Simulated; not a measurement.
## Geometry relaxation of Al13N12 (part 4 of 4)

Continued. System: Al13N12 (slab, 25 atoms in the cell). Method: DFT PBE+D3(BJ), scalar-relativistic, plane waves, PAW, spin-polarised; cutoff 420 eV, 5×6×1 k-mesh, Gaussian smearing of 0.05 eV, collinear spins. The structure derives from an entry of the Crystallography Open Database. The input holds or restrains some coordinates. It belongs to a series of runs on one base structure; here: Al put at a top N site.

**Trajectory as extended XYZ, continued**
```
25
Lattice="6.2188 0.0000 0.0000 0.0000 4.9788 0.0000 0.0000 0.0000 25.2833" Properties=species:S:1:pos:R:3:forces:R:3 step=2 energy=-11623.42523
Al    3.1094    4.9710    8.5000    0.0073  -1.7900   1.6992
Al    0.0000    4.9710    8.5000   -0.0073  -1.7900   1.6992
N     3.1094    3.0697    8.5000   -0.0059   0.7619   0.4459
N     0.0000    3.0697    8.5000    0.0059   0.7619   0.4459
Al    4.6641    2.4816    9.3976    0.0000   1.0222  -1.8648
Al    1.5547    2.4816    9.3976    0.0000   1.0157  -1.8898
N     4.6641    0.5803    9.3976    0.0000   0.3225  -1.0662
N     1.5547    0.5803    9.3976    0.0000   0.3226  -1.0345
Al    4.6641    4.9710   11.1928    0.0000  -0.3658   0.0830
Al    1.5547    4.9710   11.1928    0.0000  -0.3235   0.1275
N     4.6641    3.0697   11.1928    0.0000   0.0289   0.5465
N     1.5547    3.0697   11.1928    0.0000   0.0066   0.6127
Al   -0.0012    2.4750   12.0420   -0.0992   0.0215   0.2025
Al    3.1106    2.4750   12.0420    0.0992   0.0215   0.2025
N    -0.0026    0.5809   12.0711   -0.0311  -0.1159   0.2150
N     3.1120    0.5809   12.0711    0.0311  -0.1159   0.2150
Al    0.0141    4.9692   13.9283    0.3667  -0.1652  -0.5787
Al    3.0953    4.9692   13.9283   -0.3667  -0.1652  -0.5787
N    -0.0114    3.0694   13.9029    0.1452   0.0680  -0.3134
N     3.1208    3.0694   13.9029   -0.1452   0.0680  -0.3134
Al    1.5547    2.3474   14.5525    0.0000   0.1763   0.0577
Al    4.6641    2.3907   14.6801    0.0000   1.0570   0.6548
N     1.5547    0.5798   14.7351    0.0000  -0.0890   0.1338
N     4.6641    0.5756   14.7341    0.0000  -0.4719   0.0847
Al    4.6641    0.4185   16.6840    0.0000  -0.2620   0.2122
25
Lattice="6.2188 0.0000 0.0000 0.0000 4.9788 0.0000 0.0000 0.0000 25.2833" Properties=species:S:1:pos:R:3:forces:R:3 step=3 energy=-11623.57488
Al    3.1094    4.9710    8.5000    0.0019  -1.8083   1.8004
Al    0.0000    4.9710    8.5000   -0.0019  -1.8083   1.8004
N     3.1094    3.0697    8.5000   -0.0032   0.7885   0.3750
N     0.0000    3.0697    8.5000    0.0032   0.7885   0.3750
Al    4.6641    2.4816    9.3976    0.0000   1.0378  -1.7352
Al    1.5547    2.4816    9.3976    0.0000   1.0244  -1.7368
N     4.6641    0.5803    9.3976    0.0000   0.3204  -1.1879
N     1.5547    0.5803    9.3976    0.0000   0.3210  -1.1752
Al    4.6641    4.9710   11.1928    0.0000  -0.4077   0.1095
Al    1.5547    4.9710   11.1928    0.0000  -0.3506   0.0944
N     4.6641    3.0697   11.1928    0.0000   0.0395   0.4689
N     1.5547    3.0697   11.1928    0.0000  -0.0403   0.7036
Al   -0.0089    2.4788   12.0610   -0.0478   0.0482   0.1410
Al    3.1183    2.4788   12.0610    0.0478   0.0482   0.1410
N    -0.0027    0.5820   12.0638    0.0117   0.0007   0.0053
N     3.1121    0.5820   12.0638   -0.0117   0.0007   0.0053
Al    0.0266    4.9906   13.8948   -0.0643   0.0625  -0.0139
Al    3.0828    4.9906   13.8948    0.0643   0.0625  -0.0139
N    -0.0175    3.0936   13.9043    0.0948  -0.0273  -0.0619
N     3.1269    3.0936   13.9043   -0.0948  -0.0273  -0.0619
Al    1.5547    2.3804   14.5582    0.0000   0.0131  -0.0556
Al    4.6641    2.4835   14.8218    0.0000   0.0393  -0.1084
N     1.5547    0.6031   14.7306    0.0000   0.0286   0.0416
N     4.6641    0.6065   14.7217    0.0000  -0.0679   0.3863
Al    4.6641    0.2269   16.6692    0.0000  -0.0857  -0.2991
25
Lattice="6.2188 0.0000 0.0000 0.0000 4.9788 0.0000 0.0000 0.0000 25.2833" Properties=species:S:1:pos:R:3:forces:R:3 step=4 energy=-11623.58579
Al    3.1094    4.9710    8.5000    0.0015  -1.8047   1.7680
Al    0.0000    4.9710    8.5000   -0.0015  -1.8047   1.7680
N     3.1094    3.0697    8.5000   -0.0024   0.7810   0.3929
N     0.0000    3.0697    8.5000    0.0024   0.7810   0.3929
Al    4.6641    2.4816    9.3976    0.0000   1.0365  -1.7679
Al    1.5547    2.4816    9.3976    0.0000   1.0248  -1.7635
N     4.6641    0.5803    9.3976    0.0000   0.3202  -1.1392
N     1.5547    0.5803    9.3976    0.0000   0.3215  -1.1268
Al    4.6641    4.9710   11.1928    0.0000  -0.3894   0.1066
Al    1.5547    4.9710   11.1928    0.0000  -0.3319   0.0969
N     4.6641    3.0697   11.1928    0.0000   0.0593   0.4705
N     1.5547    3.0697   11.1928    0.0000  -0.0262   0.7073
Al   -0.0097    2.4805   12.0596   -0.0160   0.0329   0.0624
Al    3.1192    2.4805   12.0596    0.0160   0.0329   0.0624
N    -0.0030    0.5838   12.0676    0.0070  -0.0167   0.0110
N     3.1124    0.5838   12.0676   -0.0070  -0.0167   0.0110
Al    0.0262    4.9929   13.8986    0.0149   0.0484  -0.0517
Al    3.0832    4.9929   13.8986   -0.0149   0.0484  -0.0517
N    -0.0154    3.0936   13.8962    0.0429  -0.0464  -0.0031
N     3.1249    3.0936   13.8962   -0.0429  -0.0464  -0.0031
Al    1.5547    2.3818   14.5467    0.0000  -0.0220   0.0160
Al    4.6641    2.4781   14.8100    0.0000  -0.1789   0.0341
N     1.5547    0.6079   14.7437    0.0000  -0.0764  -0.0641
N     4.6641    0.5860   14.7408    0.0000   0.1685   0.3187
Al    4.6641    0.0475   16.6499    0.0000   0.1052  -0.2474
25
Lattice="6.2188 0.0000 0.0000 0.0000 4.9788 0.0000 0.0000 0.0000 25.2833" Properties=species:S:1:pos:R:3:forces:R:3 step=5 energy=-11623.59352
Al    3.1094    4.9710    8.5000    0.0021  -1.8050   1.7718
Al    0.0000    4.9710    8.5000   -0.0021  -1.8050   1.7718
N     3.1094    3.0697    8.5000   -0.0021   0.7822   0.3913
N     0.0000    3.0697    8.5000    0.0021   0.7822   0.3913
Al    4.6641    2.4816    9.3976    0.0000   1.0331  -1.7595
Al    1.5547    2.4816    9.3976    0.0000   1.0232  -1.7523
N     4.6641    0.5803    9.3976    0.0000   0.3199  -1.1459
N     1.5547    0.5803    9.3976    0.0000   0.3214  -1.1300
Al    4.6641    4.9710   11.1928    0.0000  -0.3712   0.0892
Al    1.5547    4.9710   11.1928    0.0000  -0.3180   0.1016
N     4.6641    3.0697   11.1928    0.0000   0.0752   0.5024
N     1.5547    3.0697   11.1928    0.0000  -0.0163   0.7374
Al   -0.0101    2.4835   12.0641   -0.0059   0.0087   0.0380
Al    3.1195    2.4835   12.0641    0.0059   0.0087   0.0380
N    -0.0033    0.5856   12.0670   -0.0075  -0.0296   0.0142
N     3.1127    0.5856   12.0670    0.0075  -0.0296   0.0142
Al    0.0235    4.9946   13.8961    0.0254   0.0215  -0.0170
Al    3.0859    4.9946   13.8961   -0.0254   0.0215  -0.0170
N    -0.0144    3.0933   13.9021    0.0014  -0.0086  -0.0301
N     3.1238    3.0933   13.9021   -0.0014  -0.0086  -0.0301
Al    1.5547    2.3790   14.5537    0.0000  -0.0022  -0.0055
Al    4.6641    2.4814   14.8185    0.0000  -0.0446   0.0235
N     1.5547    0.6029   14.7356    0.0000   0.0031  -0.0035
N     4.6641    0.5988   14.7447    0.0000   0.0054   0.1570
Al    4.6641    0.0873   16.6397    0.0000   0.0324  -0.1527
25
Lattice="6.2188 0.0000 0.0000 0.0000 4.9788 0.0000 0.0000 0.0000 25.2833" Properties=species:S:1:pos:R:3:forces:R:3 step=6 energy=-11623.59709
Al    3.1094    4.9710    8.5000    0.0020  -1.8054   1.7679
Al    0.0000    4.9710    8.5000   -0.0020  -1.8054   1.7679
N     3.1094    3.0697    8.5000   -0.0021   0.7820   0.3925
N     0.0000    3.0697    8.5000    0.0021   0.7820   0.3925
Al    4.6641    2.4816    9.3976    0.0000   1.0336  -1.7578
Al    1.5547    2.4816    9.3976    0.0000   1.0234  -1.7490
N     4.6641    0.5803    9.3976    0.0000   0.3196  -1.1371
N     1.5547    0.5803    9.3976    0.0000   0.3214  -1.1212
Al    4.6641    4.9710   11.1928    0.0000  -0.3777   0.0799
Al    1.5547    4.9710   11.1928    0.0000  -0.3185   0.0910
N     4.6641    3.0697   11.1928    0.0000   0.0699   0.5123
N     1.5547    3.0697   11.1928    0.0000  -0.0263   0.7665
Al   -0.0110    2.4842   12.0668    0.0025   0.0009  -0.0127
Al    3.1204    2.4842   12.0668   -0.0025   0.0009  -0.0127
N    -0.0037    0.5848   12.0678    0.0012  -0.0031   0.0062
N     3.1131    0.5848   12.0678   -0.0012  -0.0031   0.0062
Al    0.0261    4.9957   13.8945   -0.0471   0.0095   0.0256
Al    3.0833    4.9957   13.8945    0.0471   0.0095   0.0256
N    -0.0162    3.0940   13.9019    0.0168  -0.0052  -0.0013
N     3.1256    3.0940   13.9019   -0.0168  -0.0052  -0.0013
Al    1.5547    2.3815   14.5516    0.0000  -0.0074   0.0073
Al    4.6641    2.4810   14.8264    0.0000   0.0213   0.0567
N     1.5547    0.6052   14.7352    0.0000   0.0038   0.0008
N     4.6641    0.6009   14.7468    0.0000  -0.0216  -0.0101
Al    4.6641    0.0810   16.6136    0.0000   0.0014  -0.0958
25
Lattice="6.2188 0.0000 0.0000 0.0000 4.9788 0.0000 0.0000 0.0000 25.2833" Properties=species:S:1:pos:R:3:forces:R:3 step=7 energy=-11623.60139
Al    3.1094    4.9710    8.5000    0.0014  -1.8074   1.7729
Al    0.0000    4.9710    8.5000   -0.0014  -1.8074   1.7729
N     3.1094    3.0697    8.5000   -0.0019   0.7840   0.3879
N     0.0000    3.0697    8.5000    0.0019   0.7840   0.3879
Al    4.6641    2.4816    9.3976    0.0000   1.0350  -1.7427
Al    1.5547    2.4816    9.3976    0.0000   1.0233  -1.7316
N     4.6641    0.5803    9.3976    0.0000   0.3197  -1.1390
N     1.5547    0.5803    9.3976    0.0000   0.3218  -1.1252
Al    4.6641    4.9710   11.1928    0.0000  -0.3791   0.0782
Al    1.5547    4.9710   11.1928    0.0000  -0.3110   0.0832
N     4.6641    3.0697   11.1928    0.0000   0.0702   0.5204
N     1.5547    3.0697   11.1928    0.0000  -0.0349   0.8115
Al   -0.0125    2.4866   12.0723    0.0070  -0.0274  -0.0357
Al    3.1219    2.4866   12.0723   -0.0070  -0.0274  -0.0357
N    -0.0043    0.5841   12.0688    0.0233   0.0272  -0.0479
N     3.1137    0.5841   12.0688   -0.0233   0.0272  -0.0479
Al    0.0295    4.9966   13.8887   -0.1116  -0.0165   0.0960
Al    3.0800    4.9966   13.8887    0.1116  -0.0165   0.0960
N    -0.0203    3.0932   13.9068    0.0492   0.0252   0.0273
N     3.1297    3.0932   13.9068   -0.0492   0.0252   0.0273
Al    1.5547    2.3851   14.5538    0.0000  -0.0026  -0.0281
Al    4.6641    2.4867   14.8628    0.0000   0.1187  -0.0072
N     1.5547    0.6075   14.7330    0.0000   0.0007   0.0245
N     4.6641    0.6104   14.7342    0.0000  -0.0344  -0.3231
Al    4.6641    0.0440   16.5274    0.0000  -0.0973   0.1781
25
Lattice="6.2188 0.0000 0.0000 0.0000 4.9788 0.0000 0.0000 0.0000 25.2833" Properties=species:S:1:pos:R:3:forces:R:3 step=8 energy=-11623.59115 accepted=F
Al    3.1094    4.9710    8.5000   -0.0036  -1.8071   1.8021
Al    0.0000    4.9710    8.5000    0.0036  -1.8071   1.8021
N     3.1094    3.0697    8.5000    0.0001   0.7887   0.3770
N     0.0000    3.0697    8.5000   -0.0001   0.7887   0.3770
Al    4.6641    2.4816    9.3976    0.0000   1.0326  -1.7380
Al    1.5547    2.4816    9.3976    0.0000   1.0166  -1.7200
N     4.6641    0.5803    9.3976    0.0000   0.3184  -1.1833
N     1.5547    0.5803    9.3976    0.0000   0.3199  -1.1886
Al    4.6641    4.9710   11.1928    0.0000  -0.3629   0.0913
Al    1.5547    4.9710   11.1928    0.0000  -0.3417   0.0434
N     4.6641    3.0697   11.1928    0.0000   0.0878   0.4961
N     1.5547    3.0697   11.1928    0.0000  -0.0193   0.7730
Al   -0.0124    2.4837   12.0675   -0.0125   0.0412   0.0207
Al    3.1218    2.4837   12.0675    0.0125   0.0412   0.0207
N     0.0005    0.5871   12.0600   -0.0649  -0.0323   0.0742
N     3.1089    0.5871   12.0600    0.0649  -0.0323   0.0742
Al    0.0228    4.9976   13.8916    0.1770   0.0114  -0.1994
Al    3.0867    4.9976   13.8916   -0.1770   0.0114  -0.1994
N    -0.0161    3.1002   13.9076   -0.0542  -0.0523  -0.0657
N     3.1255    3.1002   13.9076    0.0542  -0.0523  -0.0657
Al    1.5547    2.3777   14.5274    0.0000   0.1157   0.1063
Al    4.6641    2.5049   14.8699    0.0000  -0.1852  -0.1143
N     1.5547    0.6095   14.7288    0.0000  -0.0926   0.0390
N     4.6641    0.6185   14.6920    0.0000   0.0661   0.3706
Al    4.6641   -0.0516   16.4817    0.0000   0.1456   0.0059
25
Lattice="6.2188 0.0000 0.0000 0.0000 4.9788 0.0000 0.0000 0.0000 25.2833" Properties=species:S:1:pos:R:3:forces:R:3 step=9 energy=-11623.60601
Al    3.1094    4.9710    8.5000    0.0001  -1.8072   1.7813
Al    0.0000    4.9710    8.5000   -0.0001  -1.8072   1.7813
N     3.1094    3.0697    8.5000   -0.0013   0.7851   0.3850
N     0.0000    3.0697    8.5000    0.0013   0.7851   0.3850
Al    4.6641    2.4816    9.3976    0.0000   1.0346  -1.7438
Al    1.5547    2.4816    9.3976    0.0000   1.0224  -1.7313
N     4.6641    0.5803    9.3976    0.0000   0.3194  -1.1527
N     1.5547    0.5803    9.3976    0.0000   0.3213  -1.1438
Al    4.6641    4.9710   11.1928    0.0000  -0.3765   0.0825
Al    1.5547    4.9710   11.1928    0.0000  -0.3216   0.0759
N     4.6641    3.0697   11.1928    0.0000   0.0759   0.5106
N     1.5547    3.0697   11.1928    0.0000  -0.0271   0.7828
Al   -0.0119    2.4850   12.0694   -0.0003   0.0036  -0.0017
Al    3.1214    2.4850   12.0694    0.0003   0.0036  -0.0017
N    -0.0030    0.5854   12.0660    0.0041  -0.0037  -0.0029
N     3.1125    0.5854   12.0660   -0.0041  -0.0037  -0.0029
Al    0.0266    4.9969   13.8906   -0.0019  -0.0072   0.0026
Al    3.0828    4.9969   13.8906    0.0019  -0.0072   0.0026
N    -0.0173    3.0947   13.9059   -0.0044   0.0030   0.0012
N     3.1267    3.0947   13.9059    0.0044   0.0030   0.0012
Al    1.5547    2.3828   14.5485    0.0000   0.0054  -0.0025
Al    4.6641    2.4923   14.8601    0.0000  -0.0285  -0.0186
N     1.5547    0.6069   14.7346    0.0000  -0.0152   0.0125
N     4.6641    0.6098   14.7223    0.0000   0.0183   0.0040
Al    4.6641   -0.0023   16.5228    0.0000   0.0244  -0.0067
```

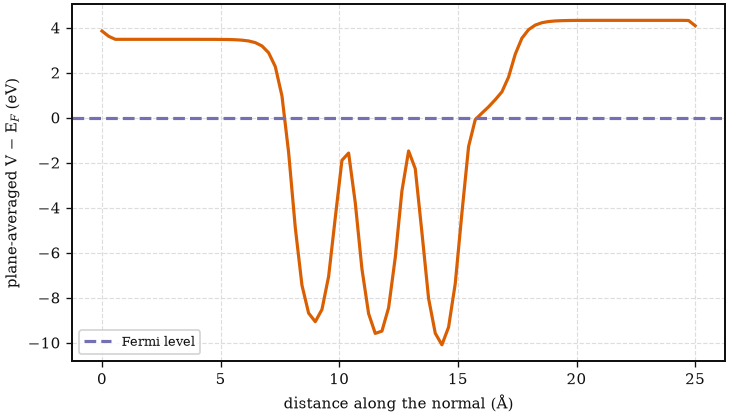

**Figure 1.** Plane average of the electrostatic potential energy of an electron across the cell, from the Fermi level. The vacuum level lies 4.32 eV above the Fermi level on the upper side and 3.48 eV on the lower.

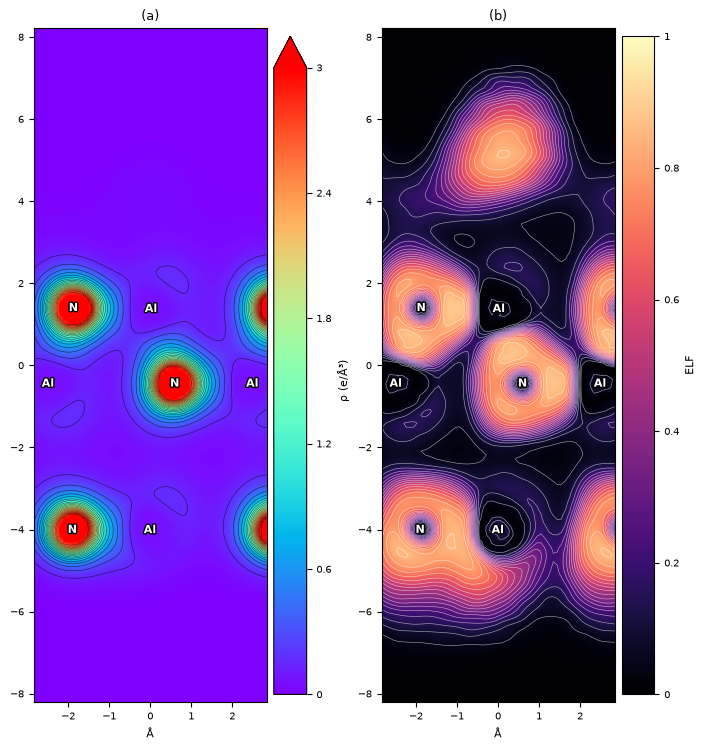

**Figure 2.** (a) valence charge density (pseudo); (b) electron localisation function on the (100) plane of the calculation cell, a cut from vacuum to vacuum. The section cuts through Al and N sites. Al–N (1.90 Å): ρ at the midpoint is about 0.67 e/Å³; the ELF is about 0.85 at the midpoint. Al–N (1.93 Å): ρ at the midpoint is about 0.62 e/Å³; the ELF is about 0.85 at the midpoint. The density dies away to nearly zero in the vacuum. The plotted fields are those of the smooth pseudo-waves, so they aren't physical inside the PAW spheres.

**Results in brief**

| quantity | value |
| --- | --- |
| outcome | converged under the restraints of the input |
| electrons treated | 99 |
| free energy | −11623.6060 eV |
| work function, top face | 4.32 eV |
| work function, bottom face | 3.48 eV |
| Fermi energy | 0.645 eV |
| gap on the k-point mesh | none (metallic) |
| net moment of the cell | 0.00 μB |
| integrated absolute moment | 0.00 μB |
| final volume | 782.83 Å³ |
| work function (upper face) | 4.32 eV |
| largest force (length of the vector) at the end, held atoms and coordinates included | 2.537 eV/Å |
| wall time | 6.5 min (CPU time 25 min) |
| peak memory | 2.3 GiB |

**Remarks**

Notes on the run: starting moments were lost or changed; the exchange-correlation potential is rough where the density is thin.

Hardware used: 4 threads of Intel Xeon 6975P-C (Granite Rapids). The host was shared, and the program was a development build.
